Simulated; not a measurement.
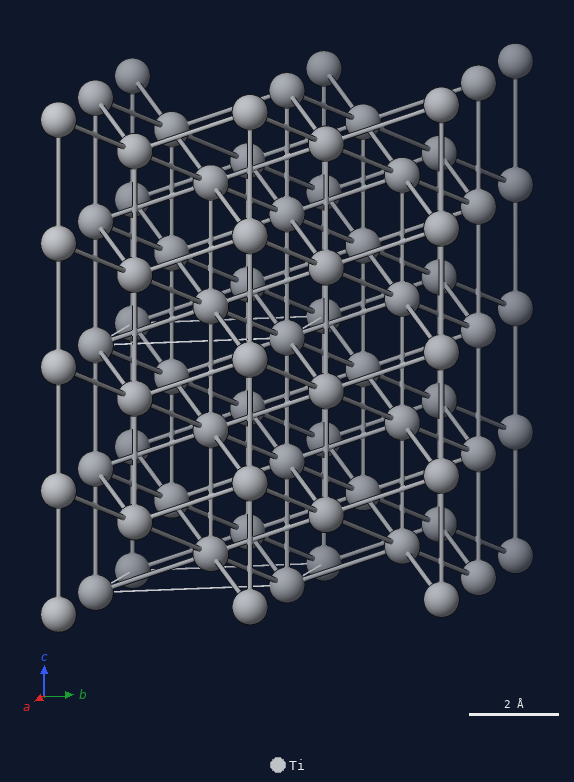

**Figure 1.** The structure as given in the input (ball-and-stick view of the cell of the calculation, repeated 2 × 2 × 2, seen slightly off an axis).

## Ti: geometry relaxation

Ti (Im-3m, 6 atoms in the cell), computed with DFT PBE, scalar-relativistic, plane waves, PAW, no spin polarisation.

The structure derives from an entry of the Crystallography Open Database. It belongs to a series of runs on one base structure; here: 0 of 6 Ti sites taken by Hf, cell and atoms relaxed.

### Input
```yaml
crystal:
  lattice:
    - [0.0, 3.2555055267, -3.2555055267]
    - [3.2555055267, -3.2555055267, 0.0]
    - [-3.2555055267, -3.2555055267, -3.2555055267]
  atoms:
    - { symbol: Ti, position: [0.6666666667, 0.3333333333, 0.8333333333] }
    - { symbol: Ti, position: [0.3333333333, 0.6666666667, 0.6666666667] }
    - { symbol: Ti, position: [0.0, 0.0, 0.5] }
    - { symbol: Ti, position: [0.6666666667, 0.3333333333, 0.3333333333] }
    - { symbol: Ti, position: [0.3333333333, 0.6666666667, 0.1666666667] }
    - { symbol: Ti, position: [0.0, 0.0, 0.0] }
basis:
  ecutwfc: 420
kpoints:
  mp_grid: { grid: [12, 12, 6] }
hamiltonian:
  xc: pbe
scf:
  occupations: { method: gaussian, width: 0.1 }
output:
  forces: true
  stress: true
  eigenvalues: true
relax:
  adjacent_minimum: "off"
  f_tol: 0.015
  max_steps: 60
  cell: { stress_tol: 0.15 }
```

Run as:
```bash
dft run input.yaml --threads 1 --pin off --max-ram 2560MiB --backend cpu --events-out ev --progress --plain --runs-dir out
```

### The program's output
```
Engine: dft, aarch64-unknown-linux-gnu
Pseudopotentials: kind: paw
Pseudopotential: Ti, paw, valence charge 12, recommended cutoff 420 eV (normal), Ti.paw
Functional definition: PBE
  parameter kappa = 0.804
  parameter beta = 0.06672455060314922
  exchange = pbe_x(kappa = kappa, mu = beta*pi^2/3)
  correlation = pbe_c(beta = beta)
Crystal: 6 atoms, lattice volume = 103.509 Å³
Basis set: ecut = 420 eV, 2029 PW (Γ), exchange–correlation on 64×64×80 points (8 copies of the dense FFT grid, shifted against one another)
Bands: 44, of which v1, the nominal top of the filled ones, is band 36 counted from 1 (35 counted from 0)
Symmetry: 72 space group operations
Space group: Im-3m (ITA 229), of the structure as read, at distance tolerance 4.7e-5 Å
k-points: 100 of 864
Non-local potential: Ti, projectors of the file, l = 0: 3, l = 1: 2, l = 2: 3, l = 3: 1
PAW form: soft (Blöchl's): semilocal exchange-correlation on the pseudo side does not see the compensation charge
PAW one-centre angular grid: Ti, 590 points (default); XC on 64 Gauss nodes
Initial density: superposition of atomic densities (neutral atoms: chi_scale 0, normalization atom), corrected by the library's trained network
Initial wavefunctions: pseudopotential atomic-orbital guess
Functional: x = pbe(κ = 0.804, μ = 0.2195149727645171), c = pbe(β = 0.06672455060314922)
SCF iter   1: F=—  HF=-14997.370381 eV  |F-HF|=—  |Δ(HF+E_count)|=         —  Δρ=2.51e-3  dr2=6.24e-3  ethr=1.77e-3  ⟨swp⟩=5.6  Hψ=17080  notcnv=0
preconditioner: auto → Kerker (q_TF=auto, 2.568 Å⁻¹)  [metal: Δε(μ)=0.003 eV  Ē_g=2.327 eV  σ=0.100 eV  W_gap=0.02  n_scr=22 (ndim 8)  ℏωp=17.9 eV  f_vac=0.000  D(μ)=13.16/eV (n_scr^D=212)]
SCF iter   2: F=—  HF=-14997.369747 eV  |F-HF|=—  |Δ(HF+E_count)|=   6.34e-4  Δρ=1.06e-3  dr2=6.97e-4  ethr=8.67e-6  ⟨swp⟩=2.0  Hψ=6108  notcnv=0
SCF iter   3: F=—  HF=-14997.369901 eV  |F-HF|=—  |Δ(HF+E_count)|=   1.54e-4  Δρ=3.99e-4  dr2=1.33e-4  ethr=9.68e-7  ⟨swp⟩=1.4  Hψ=4442  notcnv=0
SCF iter   4: F=—  HF=-14997.369902 eV  |F-HF|=—  |Δ(HF+E_count)|=   8.33e-7  Δρ=6.11e-5  dr2=2.53e-6  ethr=1.85e-7  ⟨swp⟩=2.0  Hψ=5419  notcnv=0
SCF iter   5: F=—  HF=-14997.369868 eV  |F-HF|=—  |Δ(HF+E_count)|=   3.43e-5  Δρ=9.29e-6  dr2=5.03e-8  ethr=3.51e-9  ⟨swp⟩=2.0  Hψ=5603  notcnv=0
SCF iter   6: F=-14997.369868 eV  HF=-14997.369868 eV  |F-HF|=1.10e-9  |Δ(HF+E_count)|=   3.59e-8  Δρ=2.09e-6  dr2=3.11e-9  ethr=6.98e-11  ⟨swp⟩=5.7  Hψ=13636  notcnv=0
SCF 1 converged in 6 iterations: F = -14997.369868 eV  dr2 = 3.11e-9
  greatest PAW one-centre occupation: 0.999 electrons in one spin orbital (limit 2), on the Ti atom at site 5 (counted from 0), in its partial waves of l = 0
relax step   1: F+E_penalty+E_count = -14997.36986769 eV  Δ(F+E_penalty+E_count) = +0.000e0 eV  max|allowed force component| = 5.818e-26 eV/Å  Δτ_max = 0.0000 Å  P = -0.063 GPa  Ω = 103.509 Å³  (6 SCF iters, dr2 threshold 1.00e-7 eV, accepted)
Crystal: 6 atoms, lattice volume = 103.379 Å³
Initial density: handed on by an earlier stage of this run
Initial wavefunctions: those handed on with the density
iter 1 solved again at ethr=5.31e-9 eV; its pass at ethr=3.10e-3 eV (dr2=3.82e-6 eV) is discarded
SCF iter   1: F=—  HF=-14997.369985 eV  |F-HF|=—  |Δ(HF+E_count)|=         —  Δρ=1.28e-4  dr2=1.12e-5  ethr=5.31e-9  ⟨swp⟩=3.3  Hψ=21256  notcnv=0
eigensolver tolerance schedule calibrated: the retry pair's looser diagonalisation under-reported the residual by θ = 0.66 (0.11/decade); ethr = c·dr2/N_el runs at the constant in force after the calibration composes with the one it found (an armed cap, an earlier calibration), c = 7.7e-2
preconditioner: auto → Kerker (q_TF=auto, 2.569 Å⁻¹)  [metal: Δε(μ)=0.002 eV  Ē_g=2.336 eV  σ=0.100 eV  W_gap=0.01  n_scr=22 (ndim 8)  ℏωp=17.9 eV  f_vac=0.000  D(μ)=13.07/eV (n_scr^D=212)]
SCF iter   2: F=—  HF=-14997.369982 eV  |F-HF|=—  |Δ(HF+E_count)|=   2.90e-6  Δρ=6.06e-5  dr2=2.69e-6  ethr=5.31e-9  ⟨swp⟩=2.9  Hψ=8169  notcnv=0
iter 3 did not close the SCF: its close was put off for the readings that it lacked (scf_convergence_deferred on its scf_iter line)
SCF iter   3: F=-14997.369981 eV  HF=-14997.369981 eV  |F-HF|=1.63e-8  |Δ(HF+E_count)|=   4.68e-7  Δρ=9.97e-6  dr2=7.89e-8  ethr=2.88e-9  ⟨swp⟩=2.0  Hψ=5541  notcnv=0
iter 4 did not close the SCF: its close was put off for the readings that it lacked (scf_convergence_deferred on its scf_iter line)
SCF iter   4: F=-14997.369981 eV  HF=-14997.369981 eV  |F-HF|=2.73e-11  |Δ(HF+E_count)|=   1.03e-8  Δρ=1.66e-6  dr2=2.04e-9  ethr=8.42e-11  ⟨swp⟩=2.0  Hψ=5482  notcnv=0
iter 5 did not close the SCF: its close was put off for the readings that it lacked (scf_convergence_deferred on its scf_iter line)
SCF iter   5: F=-14997.369981 eV  HF=-14997.369981 eV  |F-HF|=5.46e-11  |Δ(HF+E_count)|=  2.91e-10  Δρ=5.33e-7  dr2=1.75e-10  ethr=2.17e-12  ⟨swp⟩=3.0  Hψ=8570  notcnv=0
SCF iter   6: F=-14997.369981 eV  HF=-14997.369981 eV  |F-HF|=3.64e-12  |Δ(HF+E_count)|=  3.64e-12  Δρ=8.15e-8  dr2=3.41e-12  ethr=1.00e-12  ⟨swp⟩=1.3  Hψ=10480  notcnv=0
the search or the solves at the SCF's close seem to have found levels that the self-consistency loop had missed (the run counts 1). By its estimate they hold under 1e-12 electrons; where the run keeps them, the occupations were computed again with them
SCF 2 converged in 6 iterations: F = -14997.369981 eV  dr2 = 3.41e-12
relax step   2: F+E_penalty+E_count = -14997.36998133 eV  Δ(F+E_penalty+E_count) = -1.136e-4 eV  max|allowed force component| = 1.182e-26 eV/Å  Δτ_max = 0.0000 Å  P = +0.069 GPa  Ω = 103.379 Å³  energy of the carried Pulay correction = +1.219e-5 eV  (6 SCF iters, dr2 threshold 1.01e-7 eV, accepted)
Initial wavefunctions: pseudopotential atomic-orbital guess (no wavefunctions were taken with the density)
iter 1 solved again at ethr=7.00e-7 eV; its pass at ethr=3.10e-3 eV (dr2=5.04e-4 eV) is discarded
SCF iter   1: F=—  HF=-14997.369973 eV  |F-HF|=—  |Δ(HF+E_count)|=         —  Δρ=1.45e-6  dr2=2.95e-10  ethr=7.00e-7  ⟨swp⟩=2.7  Hψ=25963  notcnv=0
eigensolver tolerance schedule: the retry pair's looser diagonalisation over-reported the residual by 1711571.96 of it (diagonalisation noise at an unbounded share of the residual, at the tolerance the schedule requests for it); recorded, not acted on — ethr = c·dr2/N_el stays at c = 1.0e-1
preconditioner: auto → Kerker (q_TF=auto, 2.569 Å⁻¹)  [metal: Δε(μ)=0.002 eV  Ē_g=2.337 eV  σ=0.100 eV  W_gap=0.01  n_scr=22 (ndim 8)  ℏωp=17.9 eV  f_vac=0.000  D(μ)=13.07/eV (n_scr^D=212)]
SCF iter   2: F=—  HF=-14997.369971 eV  |F-HF|=—  |Δ(HF+E_count)|=   2.28e-6  Δρ=8.23e-7  dr2=9.88e-11  ethr=1.00e-12  ⟨swp⟩=3.4  Hψ=9693  notcnv=0
iter 3 did not close the SCF: its close was put off for the readings that it lacked (scf_convergence_deferred on its scf_iter line)
SCF iter   3: F=-14997.369971 eV  HF=-14997.369971 eV  |F-HF|=3.64e-12  |Δ(HF+E_count)|=  9.82e-11  Δρ=1.34e-7  dr2=6.62e-12  ethr=1.00e-12  ⟨swp⟩=1.0  Hψ=4400  notcnv=0
iter 4 did not close the SCF: its close was put off for the readings that it lacked (scf_convergence_deferred on its scf_iter line)
SCF iter   4: F=-14997.369971 eV  HF=-14997.369971 eV  |F-HF|=3.64e-12  |Δ(HF+E_count)|=    0.00e0  Δρ=4.82e-8  dr2=6.05e-13  ethr=1.00e-12  ⟨swp⟩=1.0  Hψ=4400  notcnv=0
iter 5 did not close the SCF: its close was put off for the readings that it lacked (scf_convergence_deferred on its scf_iter line)
SCF iter   5: F=-14997.369971 eV  HF=-14997.369971 eV  |F-HF|=3.64e-12  |Δ(HF+E_count)|=  3.64e-12  Δρ=1.69e-8  dr2=1.29e-13  ethr=1.00e-12  ⟨swp⟩=1.0  Hψ=4400  notcnv=0
iter 6 did not close the SCF: its close was put off for the readings that it lacked (scf_convergence_deferred on its scf_iter line)
SCF iter   6: F=-14997.369971 eV  HF=-14997.369971 eV  |F-HF|=5.46e-12  |Δ(HF+E_count)|=  5.46e-12  Δρ=3.93e-9  dr2=8.63e-15  ethr=1.00e-12  ⟨swp⟩=1.0  Hψ=4400  notcnv=0
SCF iter   7: F=-14997.369971 eV  HF=-14997.369971 eV  |F-HF|=5.46e-12  |Δ(HF+E_count)|=  7.28e-12  Δρ=1.78e-9  dr2=1.15e-15  ethr=1.00e-12  ⟨swp⟩=1.9  Hψ=10038  notcnv=0
SCF 3 converged in 7 iterations: F = -14997.369971 eV  dr2 = 1.15e-15
relax step   3: F+E_penalty+E_count = -14997.36997080 eV  Δ(F+E_penalty+E_count) = +1.053e-5 eV  max|allowed force component| = 8.834e-27 eV/Å  Δτ_max = 0.0000 Å  P = +0.069 GPa  Ω = 103.379 Å³  stress off target by 8.74e-2 GPa  SCF on the basis re-selected at this cell (its energy is not comparable with the rows above)  (7 SCF iters)
```

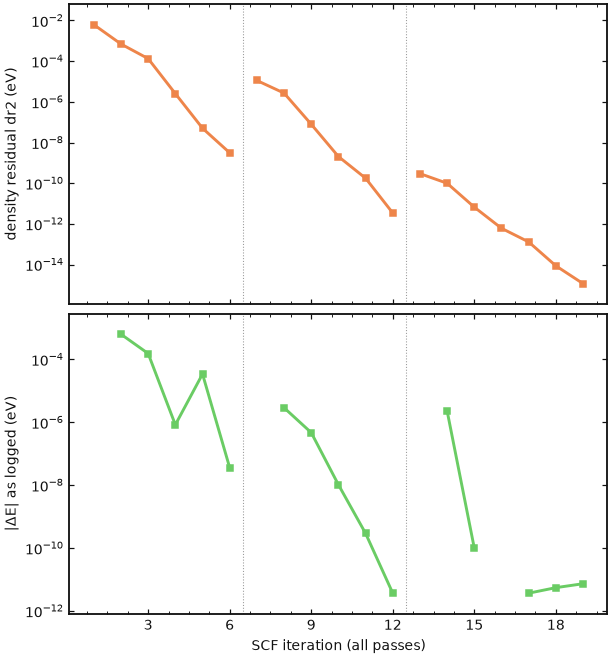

**Figure 2.** Convergence of the self-consistent field: density residual dr2 and size of the energy change against the SCF iteration. The dotted lines part the SCF passes of the relaxation: geometry steps, rejected trials and re-solves on a re-selected basis. The passes take 6, 6 and 7 iterations.

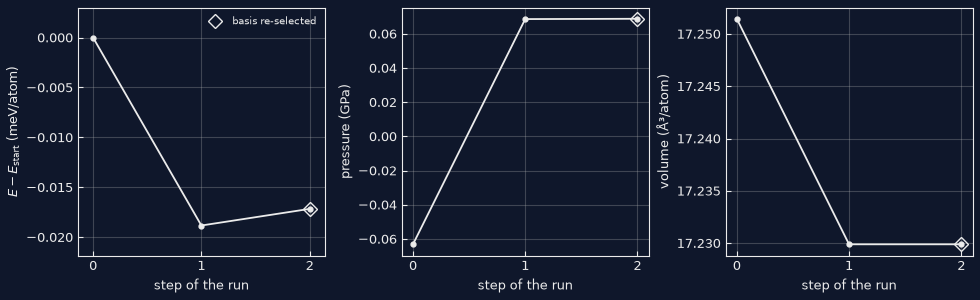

**Figure 3.** Progress of the relaxation, step by step (the first geometry is step 0 here and step 1 in the log). Over 1 geometry step the energy falls by next to nothing (0.0 meV per atom). All forces vanish by symmetry, so only the cell relaxes. The pressure goes from −0.06 to 0.07 GPa. No atom moves by more than 0.005 Å relative to the cell. The volume changes by −0.1 %, with a = b 4.604 → 4.605 Å (0.0 %), c 5.639 → 5.629 Å (−0.2 %). Among the contacts that change: Ti1–Ti4 2.819 → 2.815 Å. The space group, which depends on the tolerance, stays Im-3m (No. 229). A last SCF at the same geometry on a re-selected plane-wave basis shifts the energy by +0.0 meV per atom. (Atoms are counted from 1 in the order of the input.)

```
basis re-selected at this cell: Δ(F+E_penalty+E_count) = +1.053e-5 eV, ΔP = +0.000 GPa vs the last step (what re-selecting the basis moved, of the pressure what is left beyond the Pulay correction that the steps carried, after the strain that the cell walked since its last selection, with what the two solves' SCF thresholds leave and, on support functions, any second-order correction that the steps lacked; it is no measure of the basis error at this ecutwfc). This SCF's stress stands 8.74e-2 GPa from its target on what of the cell is left free (relax.cell.stress_tol is 1.50e-1 GPa) and its largest allowed force component is 8.83e-27 eV/Å (relax.f_tol is 1.50e-2 eV/Å): within both
SCF converged after 7 iterations
Free energy (F): -14997.369971 eV
Harris-Foulkes:  -14997.369971 eV  (|F-HF|=5.46e-12)
Internal energy: -14997.304636 eV  (E = F + TS)
E sigma→0 (E₀):  -14997.337304 eV
Entropy (-TS):   -0.065334 eV (-10.889 meV/atom)
Fermi energy:    13.257050 eV
--- Per-component energies (eV) ---
  E_band       = -930.339346
  E_kinetic    = 1637.178825
  E_local      = -4854.270417  (includes V_loc(G=0)·N_el)
  E_nonlocal   = 50.571042
  E_hartree    = 1997.741085
  E_xc         = -584.890145
  E_vxc        = -731.769602  (∫ρ·V_xc dr)
  E_paw        = -6286.863613  (= ΣΔE_a)
  E_vpaw       = -1027.532079  (= ΣTr[D̂ρ^β])
  E_aug_tail   = 0.000714  (compensation charges beyond the density's cutoff)
  E_ewald      = -6956.772128
  E_smearing   = -0.065334  (= −TS)
  E_closure    = 0.000000  (closes the sum)
  Σ components = -14997.369971   (vs F -14997.369971, Δ=0.00e0)
--- Forces (eV/Å), atoms counted from 1 ---
  atom   1  Ti    -0.00000000     0.00000000    -0.00000000
  atom   2  Ti     0.00000000    -0.00000000    -0.00000000
  atom   3  Ti    -0.00000000     0.00000000     0.00000000
  atom   4  Ti    -0.00000000     0.00000000    -0.00000000
  atom   5  Ti     0.00000000    -0.00000000    -0.00000000
  atom   6  Ti    -0.00000000     0.00000000     0.00000000
  max |Σ_I F_I| component: 1.85e-26 eV/Å
--- Stress (GPa, compression-positive) ---
        0.068786      -0.018564      -0.018564
       -0.018564       0.068786      -0.018564
       -0.018564      -0.018564       0.068786
  P = ⅓ Tr σ = 0.0688 GPa (0.688 kbar)
--- Band table (eV; the first three rows and the last of 100) ---
  k-point 0: bands = ["-43.2172", "-43.0916", "-43.0916", "-43.0636", "-43.0636", "-42.9845", "-19.6278", "-19.6278", "-19.5579", "-19.5546", "-19.5546", "-19.5546", "-19.5546", "-19.5535", "-19.5535", "-19.2365", "-19.2365", "-19.2365", "-19.2365", "-19.1632", "-19.1632", "-19.0801", "-19.0801", "-19.0778", "7.3067", "11.1184", "11.1184", "11.5213", "11.5213", "12.2936", "12.2936", "12.7251", "12.7251", "12.7251", "12.7251", "12.7333", "12.7333", "12.7333", "12.7333", "14.2400", "14.2590", "14.2590", "16.0325", "16.0325"]
  k-point 1: bands = ["-43.2110", "-43.1131", "-43.0775", "-43.0691", "-43.0523", "-42.9888", "-19.6105", "-19.5809", "-19.5716", "-19.5716", "-19.5563", "-19.5563", "-19.5302", "-19.5233", "-19.5233", "-19.2959", "-19.2959", "-19.2078", "-19.1852", "-19.1852", "-19.1795", "-19.1138", "-19.0836", "-19.0836", "7.4664", "10.5540", "11.2032", "11.2032", "12.2359", "12.2830", "12.5239", "12.5239", "12.6003", "12.6003", "12.6833", "12.7758", "12.7758", "12.9840", "12.9840", "14.2017", "14.2017", "14.3769", "15.9920", "15.9920"]
  k-point 2: bands = ["-43.1938", "-43.1401", "-43.0709", "-43.0702", "-43.0363", "-43.0009", "-19.5761", "-19.5761", "-19.5636", "-19.5636", "-19.5352", "-19.4787", "-19.4781", "-19.4781", "-19.4546", "-19.3595", "-19.3595", "-19.3028", "-19.2497", "-19.2115", "-19.1443", "-19.1443", "-19.0947", "-19.0947", "7.9291", "9.5542", "11.4433", "11.4433", "12.1876", "12.1876", "12.4156", "12.5784", "12.5784", "12.6652", "12.7233", "12.7233", "13.3273", "13.3273", "13.4211", "14.0151", "14.0151", "14.7806", "15.6509", "15.9251"]
  k-point 99: bands = ["-43.0856", "-43.0856", "-43.0856", "-43.0856", "-43.0856", "-43.0856", "-19.6042", "-19.6042", "-19.6042", "-19.6042", "-19.6042", "-19.6042", "-19.3383", "-19.3383", "-19.3383", "-19.3383", "-19.3383", "-19.3383", "-19.1698", "-19.1698", "-19.1698", "-19.1698", "-19.1698", "-19.1698", "11.0531", "11.0531", "11.0531", "11.0531", "11.0531", "11.0531", "12.8489", "12.8489", "12.8489", "12.8489", "12.8489", "12.8489", "13.6243", "13.6243", "13.6243", "13.6243", "13.6243", "13.6243", "15.3400", "15.3400"]
--- Relaxed structure (2 steps of the walk, 2 accepted, 1 SCFs on fresh bases) ---
  F+E_penalty+E_count = -14997.36997080 eV   max|allowed force component| = 8.834e-27 eV/Å   (the final SCF, on the basis selected at the relaxed cell)
  cell:  # Å, volume = 103.3793 Å³
    - [1.3010426069826053e-18, 3.256137025244694, -3.256137025244694]
    - [3.256137025244694, -3.256137025244694, 8.673617379884035e-19]
    - [-3.2501777371610023, -3.2501777371610023, -3.2501777371610023]
  atoms:
    - { symbol: Ti, position: [0.6666666666666665, 0.33333333333333326, 0.8333333333333333] }
    - { symbol: Ti, position: [0.3333333333333333, 0.6666666666666665, 0.6666666666666665] }
    - { symbol: Ti, position: [0.0, 0.0, 0.5] }
    - { symbol: Ti, position: [0.6666666666666665, 0.33333333333333326, 0.33333333333333326] }
    - { symbol: Ti, position: [0.33333333333333326, 0.6666666666666665, 0.16666666666666663] }
    - { symbol: Ti, position: [1.974254601584135e-36, 7.303600838230329e-37, 2.1682564988496245e-37] }
```

### Trajectory as extended XYZ (Å, eV, eV/Å), 3 frames, from step=1 to step=3
```
6
Lattice="0.0000 3.2555 -3.2555 3.2555 -3.2555 0.0000 -3.2555 -3.2555 -3.2555" Properties=species:S:1:pos:R:3:forces:R:3 step=1 energy=-14997.36987 pressure_GPa=-0.06
Ti   -1.6278   -1.6278   -4.8833    0.0000   0.0000   0.0000
Ti    0.0000   -3.2555   -3.2555    0.0000   0.0000   0.0000
Ti   -1.6278   -1.6278   -1.6278    0.0000   0.0000   0.0000
Ti    0.0000    0.0000   -3.2555    0.0000   0.0000   0.0000
Ti    1.6278   -1.6278   -1.6278    0.0000   0.0000   0.0000
Ti    0.0000    0.0000    0.0000    0.0000   0.0000   0.0000
6
Lattice="0.0000 3.2561 -3.2561 3.2561 -3.2561 0.0000 -3.2502 -3.2502 -3.2502" Properties=species:S:1:pos:R:3:forces:R:3 step=2 energy=-14997.36998 pressure_GPa=0.07
Ti   -1.6231   -1.6231   -4.8792    0.0000   0.0000   0.0000
Ti    0.0040   -3.2522   -3.2522    0.0000   0.0000   0.0000
Ti   -1.6251   -1.6251   -1.6251    0.0000   0.0000   0.0000
Ti    0.0020    0.0020   -3.2542    0.0000   0.0000   0.0000
Ti    1.6291   -1.6271   -1.6271    0.0000   0.0000   0.0000
Ti    0.0000    0.0000    0.0000    0.0000   0.0000   0.0000
6
Lattice="0.0000 3.2561 -3.2561 3.2561 -3.2561 0.0000 -3.2502 -3.2502 -3.2502" Properties=species:S:1:pos:R:3:forces:R:3 step=3 energy=-14997.36997 pressure_GPa=0.07
Ti   -1.6231   -1.6231   -4.8792    0.0000   0.0000   0.0000
Ti    0.0040   -3.2522   -3.2522    0.0000   0.0000   0.0000
Ti   -1.6251   -1.6251   -1.6251    0.0000   0.0000   0.0000
Ti    0.0020    0.0020   -3.2542    0.0000   0.0000   0.0000
Ti    1.6291   -1.6271   -1.6271    0.0000   0.0000   0.0000
Ti    0.0000    0.0000    0.0000    0.0000   0.0000   0.0000
```

### Summary

- outcome: converged
- space group (tolerance 0.01 Å): Im-3m (229)
- electrons treated: 72
- free energy: −14997.3700 eV
- Fermi energy: 13.257 eV
- gap on the k-point mesh: none (metallic)
- pressure: 0.07 GPa
- final volume: 103.38 Å³
- largest force (length of the vector) at the end: under 0.001 eV/Å
- final cell: a = 4.605 Å, b = 4.605 Å, c = 5.629 Å, α = 90.00°, β = 90.00°, γ = 120.00°
- hardware: 1 thread of Arm Neoverse V2, 24 GiB of memory available, shared host
- wall time: 73 s
- peak memory: 0.59 GiB
